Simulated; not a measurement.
CdS: geometry relaxation

- system: CdS (2 atoms in the cell)
- method: DFT PBE, scalar-relativistic, plane waves, PAW, no spin polarisation

The structure derives from a Materials Project entry. It belongs to a series of runs on one base structure; here: structure listed in a database for this formula (F-43m, No. 216).

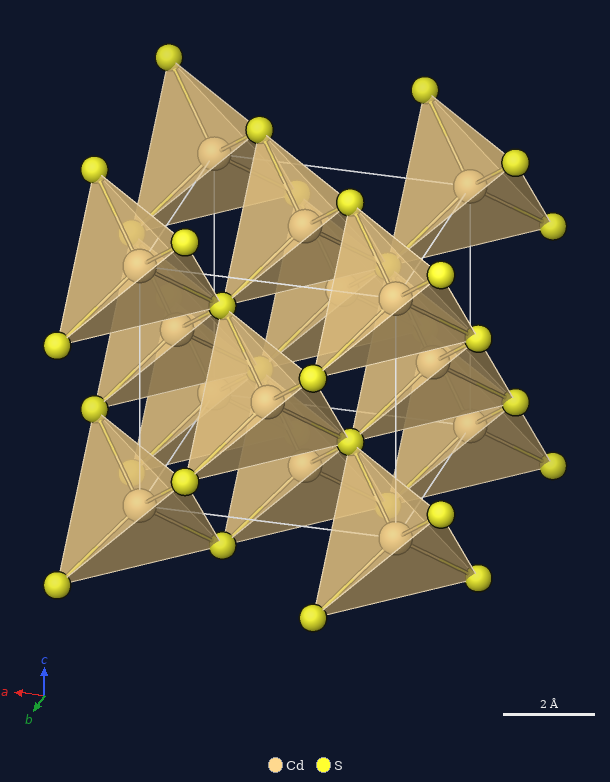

Fig. 1: The structure as given in the input (polyhedral view of the cell 4 times as large as that of the calculation, set on its symmetry axes, seen at an oblique angle; polyhedra are completed across the faces of the cell).

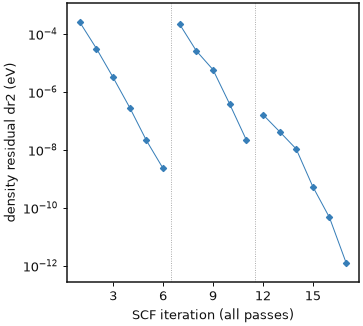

Fig. 2: Convergence of the self-consistent field: density residual dr2 against the SCF iteration. The dotted lines part the SCF passes of the relaxation: geometry steps, rejected trials and re-solves on a re-selected basis. The passes take 6, 5 and 6 iterations.

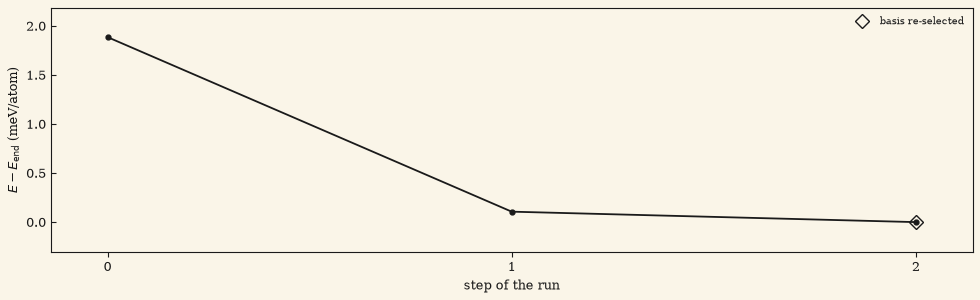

Fig. 3: Progress of the relaxation, step by step (the first geometry is step 0 here and step 1 in the log).

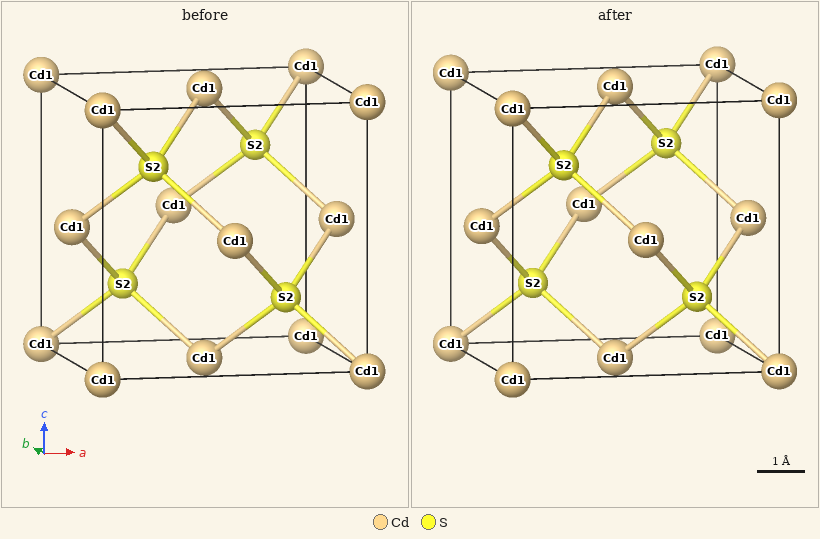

Fig. 4: Before (left) and after (right) the relaxation, at one scale (ball-and-stick view of the cell 4 times as large as that of the calculation, set on its symmetry axes, seen slightly off an axis). The atoms keep their places relative to the cell (all moves are under 0.005 Å). The volume changes by +2.0 %, with a = b = c 5.886 → 5.926 Å (+0.7 %). Distances before and after: Cd1–S2 2.549 → 2.566 Å. The space group stays F-43m (No. 216). Over 1 geometry step the energy falls by 1.8 meV per atom. All forces vanish by symmetry, so only the cell relaxes. The pressure goes from 1.16 to 0.02 GPa. A last SCF at the same geometry on a re-selected plane-wave basis shifts the energy by −0.1 meV per atom. (Atoms are counted from 1 in the order of the input.)

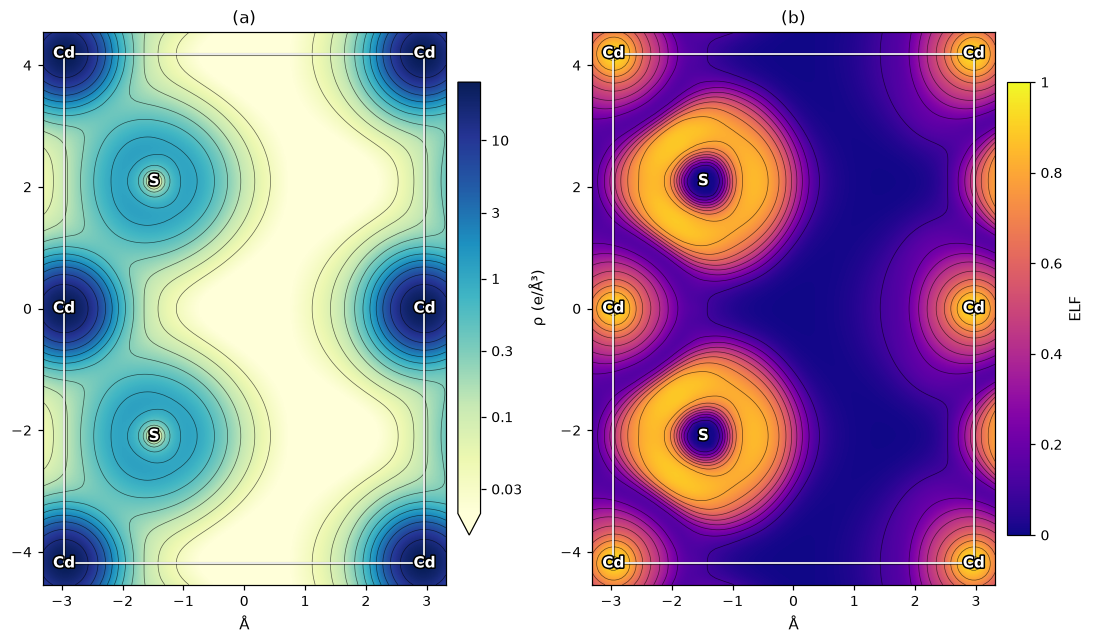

Fig. 5: (a) valence electron density; (b) ELF on the (011) plane of the conventional cell. Cd–S (2.57 Å): ρ at the midpoint is about 0.39 e/Å³; the ELF is about 0.35 at the midpoint. Away from the nuclei the density in this plane falls to 0.01 e/Å³ at its lowest. The strong features right at Cd lie inside the PAW spheres (semicore, d or f shells) and say nothing about bonding. The plotted fields are those of the smooth pseudo-waves, so they aren't physical inside the PAW spheres.

The input and output of the run follow.

The input:
```yaml
crystal:
  lattice:
    - [0.0, 2.9429534649, 2.9429534649]
    - [2.9429534649, 0.0, 2.9429534649]
    - [2.9429534649, 2.9429534649, 0.0]
  atoms:
    - { symbol: Cd, position: [0.0, 0.0, 0.0] }
    - { symbol: S, position: [0.25, 0.25, 0.25] }
basis:
  ecutwfc: 420
kpoints:
  mp_grid: { grid: [8, 8, 8] }
hamiltonian:
  xc: pbe
scf:
  occupations: { method: gaussian, width: 0.02 }
output:
  forces: true
  stress: true
  eigenvalues: true
  write_density: true
  write_potential: true
  elf: true
  volumetric_format: npy
relax:
  adjacent_minimum: "off"
  f_tol: 0.01
  max_steps: 80
  cell: { stress_tol: 0.05 }
```

Launched with:
```bash
dft run input.yaml --threads 1 --pin off --max-ram 2560MiB --backend cpu --events-out ev --progress --plain --runs-dir out
```

Log:
```
Engine: dft, x86_64-unknown-linux-gnu
Pseudopotentials: kind: paw
Pseudopotential: Cd, paw, valence charge 20, recommended cutoff 420 eV (normal), Cd.paw
Pseudopotential: S, paw, valence charge 6, recommended cutoff 420 eV (normal), S.paw
Functional definition: PBE
  parameter kappa = 0.804
  parameter beta = 0.06672455060314922
  exchange = pbe_x(kappa = kappa, mu = beta*pi^2/3)
  correlation = pbe_c(beta = beta)
Crystal: 2 atoms, lattice volume = 50.978 Å³
Basis set: ecut = 420 eV, 965 PW (Γ), exchange–correlation on 60×60×60 points (8 copies of the dense FFT grid, shifted against one another)
Bands: 17, of which v1, the nominal top of the filled ones, is band 13 counted from 1 (12 counted from 0)
Symmetry: 24 space group operations
Space group: F-43m (ITA 216), of the structure as read, at distance tolerance 3.7e-5 Å
k-points: 29 of 512 (time reversal used)
Non-local potential: Cd, projectors of the file, l = 0: 3, l = 1: 2, l = 2: 2, l = 3: 1
Non-local potential: S, projectors of the file, l = 0: 2, l = 1: 2, l = 2: 2
PAW form: soft (Blöchl's): semilocal exchange-correlation on the pseudo side does not see the compensation charge
PAW one-centre angular grid: Cd, 590 points (default); XC on 64 Gauss nodes
PAW one-centre angular grid: S, 110 points (default); XC on 64 Gauss nodes
Initial density: superposition of atomic densities (neutral atoms: chi_scale 0, normalization atom), corrected by the library's trained network
Initial wavefunctions: pseudopotential atomic-orbital guess
Functional: x = pbe(κ = 0.804, μ = 0.2195149727645171), c = pbe(β = 0.06672455060314922)
SCF iter   1: F=—  HF=-9157.823963 eV  |F-HF|=—  |Δ(HF+E_count)|=         —  Δρ=5.87e-4  dr2=2.55e-4  ethr=1.77e-3  ⟨swp⟩=5.9  Hψ=2508  notcnv=0
preconditioner: auto → none  [insulator: Δε(μ)=1.081 eV  Ē_g=12.260 eV  σ=0.020 eV  W_gap=1.00  n_scr=14 (ndim 8)  ℏωp=22.1 eV  f_vac=0.137  D(μ)=0.00/eV (n_scr^D=0)  ε∞_Penn≈4.2]
SCF iter   2: F=—  HF=-9157.824647 eV  |F-HF|=—  |Δ(HF+E_count)|=   6.84e-4  Δρ=3.26e-4  dr2=3.15e-5  ethr=9.82e-7  ⟨swp⟩=2.5  Hψ=1205  notcnv=0
SCF iter   3: F=—  HF=-9157.824673 eV  |F-HF|=—  |Δ(HF+E_count)|=   2.62e-5  Δρ=1.15e-4  dr2=3.17e-6  ethr=1.21e-7  ⟨swp⟩=2.0  Hψ=729  notcnv=0
SCF iter   4: F=—  HF=-9157.824691 eV  |F-HF|=—  |Δ(HF+E_count)|=   1.82e-5  Δρ=3.53e-5  dr2=2.88e-7  ethr=1.22e-8  ⟨swp⟩=2.0  Hψ=754  notcnv=0
iter 5 did not close the SCF: its close was put off for the readings that it lacked (scf_convergence_deferred on its scf_iter line)
SCF iter   5: F=-9157.824693 eV  HF=-9157.824693 eV  |F-HF|=4.73e-8  |Δ(HF+E_count)|=   2.24e-6  Δρ=5.70e-6  dr2=2.12e-8  ethr=1.11e-9  ⟨swp⟩=2.0  Hψ=754  notcnv=0
SCF iter   6: F=-9157.824693 eV  HF=-9157.824693 eV  |F-HF|=1.96e-9  |Δ(HF+E_count)|=   5.77e-8  Δρ=2.41e-6  dr2=2.30e-9  ethr=8.15e-11  ⟨swp⟩=5.1  Hψ=2729  notcnv=0
SCF 1 converged in 6 iterations: F = -9157.824693 eV  dr2 = 2.30e-9
  greatest PAW one-centre occupation: 1.000 electrons in one spin orbital (limit 2), on the Cd atom at site 0 (counted from 0), in its partial waves of l = 0
relax step   1: F+E_penalty+E_count = -9157.82469334 eV  Δ(F+E_penalty+E_count) = +0.000e0 eV  max|allowed force component| = 1.897e-16 eV/Å  Δτ_max = 0.0000 Å  P = +1.159 GPa  Ω = 50.978 Å³  (6 SCF iters, dr2 threshold 1.00e-7 eV, accepted)
Crystal: 2 atoms, lattice volume = 52.021 Å³
Initial density: handed on by an earlier stage of this run
Initial wavefunctions: those handed on with the density
iter 1 solved again at ethr=8.04e-7 eV; its pass at ethr=3.10e-3 eV (dr2=2.09e-4 eV) is discarded
SCF iter   1: F=—  HF=-9157.828282 eV  |F-HF|=—  |Δ(HF+E_count)|=         —  Δρ=5.50e-4  dr2=2.17e-4  ethr=8.04e-7  ⟨swp⟩=2.0  Hψ=2990  notcnv=0
preconditioner: auto → none  [insulator: Δε(μ)=1.040 eV  Ē_g=12.169 eV  σ=0.020 eV  W_gap=1.00  n_scr=14 (ndim 8)  ℏωp=21.8 eV  f_vac=0.142  D(μ)=0.00/eV (n_scr^D=0)  ε∞_Penn≈4.2]
SCF iter   2: F=—  HF=-9157.828251 eV  |F-HF|=—  |Δ(HF+E_count)|=   3.12e-5  Δρ=2.14e-4  dr2=2.63e-5  ethr=8.04e-7  ⟨swp⟩=2.0  Hψ=754  notcnv=0
SCF iter   3: F=—  HF=-9157.828251 eV  |F-HF|=—  |Δ(HF+E_count)|=   4.67e-7  Δρ=1.14e-4  dr2=5.91e-6  ethr=1.01e-7  ⟨swp⟩=2.8  Hψ=727  notcnv=0
SCF iter   4: F=—  HF=-9157.828252 eV  |F-HF|=—  |Δ(HF+E_count)|=   1.50e-6  Δρ=3.17e-5  dr2=3.87e-7  ethr=2.27e-8  ⟨swp⟩=2.0  Hψ=736  notcnv=0
SCF iter   5: F=-9157.828252 eV  HF=-9157.828252 eV  |F-HF|=3.12e-8  |Δ(HF+E_count)|=   1.99e-8  Δρ=7.74e-6  dr2=2.24e-8  ethr=7.69e-10  ⟨swp⟩=8.4  Hψ=3240  notcnv=0
SCF 2 converged in 5 iterations: F = -9157.828252 eV  dr2 = 2.24e-8
relax step   2: F+E_penalty+E_count = -9157.82825229 eV  Δ(F+E_penalty+E_count) = -3.559e-3 eV  max|allowed force component| = 7.980e-17 eV/Å  Δτ_max = 0.0000 Å  P = +0.025 GPa  Ω = 52.021 Å³  energy of the carried Pulay correction = -2.292e-4 eV  (5 SCF iters, dr2 threshold 2.00e-7 eV, accepted)
Initial wavefunctions: pseudopotential atomic-orbital guess (no wavefunctions were taken with the density)
iter 1 solved again at ethr=1.09e-7 eV; its pass at ethr=3.10e-3 eV (dr2=2.82e-5 eV) is discarded
SCF iter   1: F=—  HF=-9157.828455 eV  |F-HF|=—  |Δ(HF+E_count)|=         —  Δρ=4.08e-5  dr2=1.66e-7  ethr=1.09e-7  ⟨swp⟩=3.0  Hψ=3787  notcnv=0
preconditioner: auto → none  [insulator: Δε(μ)=1.042 eV  Ē_g=12.169 eV  σ=0.020 eV  W_gap=1.00  n_scr=14 (ndim 8)  ℏωp=21.8 eV  f_vac=0.140  D(μ)=0.00/eV (n_scr^D=0)  ε∞_Penn≈4.2]
SCF iter   2: F=—  HF=-9157.828465 eV  |F-HF|=—  |Δ(HF+E_count)|=   9.83e-6  Δρ=1.79e-5  dr2=4.30e-8  ethr=6.37e-10  ⟨swp⟩=2.0  Hψ=826  notcnv=0
SCF iter   3: F=—  HF=-9157.828465 eV  |F-HF|=—  |Δ(HF+E_count)|=   1.67e-7  Δρ=6.14e-6  dr2=1.08e-8  ethr=1.65e-10  ⟨swp⟩=2.0  Hψ=720  notcnv=0
SCF iter   4: F=—  HF=-9157.828465 eV  |F-HF|=—  |Δ(HF+E_count)|=   4.78e-9  Δρ=1.17e-6  dr2=5.39e-10  ethr=4.14e-11  ⟨swp⟩=2.0  Hψ=841  notcnv=0
SCF iter   5: F=—  HF=-9157.828465 eV  |F-HF|=—  |Δ(HF+E_count)|=  5.17e-10  Δρ=3.88e-7  dr2=4.65e-11  ethr=2.07e-12  ⟨swp⟩=2.0  Hψ=754  notcnv=0
SCF iter   6: F=-9157.828465 eV  HF=-9157.828465 eV  |F-HF|=1.82e-12  |Δ(HF+E_count)|=  1.04e-10  Δρ=5.07e-8  dr2=1.27e-12  ethr=1.00e-12  ⟨swp⟩=5.1  Hψ=2003  notcnv=0
SCF 3 converged in 6 iterations: F = -9157.828465 eV  dr2 = 1.27e-12
relax step   3: F+E_penalty+E_count = -9157.82846508 eV  Δ(F+E_penalty+E_count) = -2.128e-4 eV  max|allowed force component| = 6.592e-17 eV/Å  Δτ_max = 0.0000 Å  P = +0.023 GPa  Ω = 52.021 Å³  stress off target by 2.35e-2 GPa  SCF on the basis re-selected at this cell (its energy is not comparable with the rows above)  (6 SCF iters)
basis re-selected at this cell: Δ(F+E_penalty+E_count) = -2.128e-4 eV, ΔP = -0.002 GPa vs the last step (what re-selecting the basis moved, of the pressure what is left beyond the Pulay correction that the steps carried, after the strain that the cell walked since its last selection, with what the two solves' SCF thresholds leave and, on support functions, any second-order correction that the steps lacked; it is no measure of the basis error at this ecutwfc). This SCF's stress stands 2.35e-2 GPa from its target on what of the cell is left free (relax.cell.stress_tol is 5.00e-2 GPa) and its largest allowed force component is 6.59e-17 eV/Å (relax.f_tol is 1.00e-2 eV/Å): within both
SCF converged after 6 iterations
Free energy (F): -9157.828465 eV
Harris-Foulkes:  -9157.828465 eV  (|F-HF|=1.82e-12)
Internal energy: -9157.828465 eV  (E = F + TS)
E sigma→0 (E₀):  -9157.828465 eV
Fermi energy:    6.780571 eV
--- Per-component energies (eV) ---
  E_band       = -520.546203
  E_kinetic    = 610.847511
  E_local      = -4082.277737  (includes V_loc(G=0)·N_el)
  E_nonlocal   = 62.198000
  E_hartree    = 1871.333913
  E_xc         = -273.401057
  E_vxc        = -308.435276  (∫ρ·V_xc dr)
  E_paw        = -4683.903976  (= ΣΔE_a)
  E_vpaw       = -545.546588  (= ΣTr[D̂ρ^β])
  E_aug_tail   = 0.000015  (compensation charges beyond the density's cutoff)
  E_ewald      = -2662.625135
  E_smearing   = -0.000000  (= −TS)
  E_closure    = 0.000000  (closes the sum)
  Σ components = -9157.828465   (vs F -9157.828465, Δ=0.00e0)
--- Forces (eV/Å), atoms counted from 1 ---
  atom   1  Cd    -0.00000000    -0.00000000    -0.00000000
  atom   2  S     -0.00000000     0.00000000     0.00000000
  max |Σ_I F_I| component: 8.33e-17 eV/Å
--- Stress (GPa, compression-positive) ---
        0.023477       0.000000       0.000000
       -0.000000       0.023477       0.000000
        0.000000      -0.000000       0.023477
  P = ⅓ Tr σ = 0.0235 GPa (0.235 kbar)
--- Band table (eV; the first three rows and the last of 29) ---
  k-point 0: bands = ["-94.9587", "-56.0303", "-56.0303", "-56.0303", "-5.8278", "-1.3046", "-1.3046", "-1.3046", "-0.8860", "-0.8860", "6.2592", "6.2592", "6.2592", "7.3015", "12.7908", "12.7908", "12.7908"]
  k-point 1: bands = ["-94.9587", "-56.0304", "-56.0303", "-56.0303", "-5.7717", "-1.2848", "-1.2848", "-1.2528", "-0.8869", "-0.8869", "5.2667", "6.1484", "6.1484", "8.1343", "12.5187", "12.9765", "12.9765"]
  k-point 2: bands = ["-94.9587", "-56.0305", "-56.0303", "-56.0303", "-5.6356", "-1.2418", "-1.2418", "-1.0733", "-0.8821", "-0.8821", "3.8806", "5.8981", "5.8981", "8.9347", "12.4789", "13.2677", "13.2677"]
  k-point 28: bands = ["-94.9587", "-56.0307", "-56.0306", "-56.0305", "-5.3263", "-1.0953", "-1.0852", "-0.9202", "-0.8773", "-0.3297", "2.5836", "4.1994", "4.2376", "11.4786", "11.6954", "13.3880", "14.2955"]
--- Relaxed structure (2 steps of the walk, 2 accepted, 1 SCFs on fresh bases) ---
  F+E_penalty+E_count = -9157.82846508 eV   max|allowed force component| = 6.592e-17 eV/Å   (the final SCF, on the basis selected at the relaxed cell)
  cell:  # Å, volume = 52.0210 Å³
    - [6.369215041119489e-34, 2.96289472150846, 2.96289472150846]
    - [2.96289472150846, 5.018941452402157e-33, 2.96289472150846]
    - [2.96289472150846, 2.96289472150846, 5.401094354869326e-33]
  atoms:
    - { symbol: Cd, position: [-1.2733937957734017e-33, 8.91648332372382e-34, 1.2024982097132125e-33] }
    - { symbol: S, position: [0.25, 0.25, 0.25] }
```

Trajectory as extended XYZ (Å, eV, eV/Å), 3 frames, from step=1 to step=3:
```
2
Lattice="0.0000 2.9430 2.9430 2.9430 0.0000 2.9430 2.9430 2.9430 0.0000" Properties=species:S:1:pos:R:3:forces:R:3 step=1 energy=-9157.82469 pressure_GPa=1.16
Cd    0.0000    0.0000    0.0000    0.0000   0.0000   0.0000
S     1.4715    1.4715    1.4715    0.0000   0.0000   0.0000
2
Lattice="0.0000 2.9629 2.9629 2.9629 0.0000 2.9629 2.9629 2.9629 0.0000" Properties=species:S:1:pos:R:3:forces:R:3 step=2 energy=-9157.82825 pressure_GPa=0.03
Cd    0.0000    0.0000    0.0000    0.0000   0.0000   0.0000
S     1.4814    1.4814    1.4814    0.0000   0.0000   0.0000
2
Lattice="0.0000 2.9629 2.9629 2.9629 0.0000 2.9629 2.9629 2.9629 0.0000" Properties=species:S:1:pos:R:3:forces:R:3 step=3 energy=-9157.82847 pressure_GPa=0.02
Cd    0.0000    0.0000    0.0000    0.0000   0.0000   0.0000
S     1.4814    1.4814    1.4814    0.0000   0.0000   0.0000
```

Summary:

```json
{"quantity": "outcome", "value": "converged"}
{"quantity": "space group (tolerance 0.01 Å)", "value": "F-43m (216)"}
{"quantity": "electrons treated", "value": "26"}
{"quantity": "free energy", "value": "−9157.8285 eV"}
{"quantity": "Fermi energy", "value": "6.781 eV"}
{"quantity": "gap on the k-point mesh", "value": "1.04 eV"}
{"quantity": "pressure", "value": "0.02 GPa"}
{"quantity": "final volume", "value": "52.02 Å³"}
{"quantity": "largest force (length of the vector) at the end", "value": "under 0.001 eV/Å"}
{"quantity": "final cell", "value": "a = 4.190 Å, b = 4.190 Å, c = 4.190 Å, α = 60.00°, β = 60.00°, γ = 60.00°"}
{"quantity": "hardware", "value": "1 thread of Intel Xeon (Granite Rapids), 192 GiB of memory available, shared host"}
{"quantity": "wall time", "value": "6.5 s"}
{"quantity": "peak memory", "value": "0.39 GiB"}
```
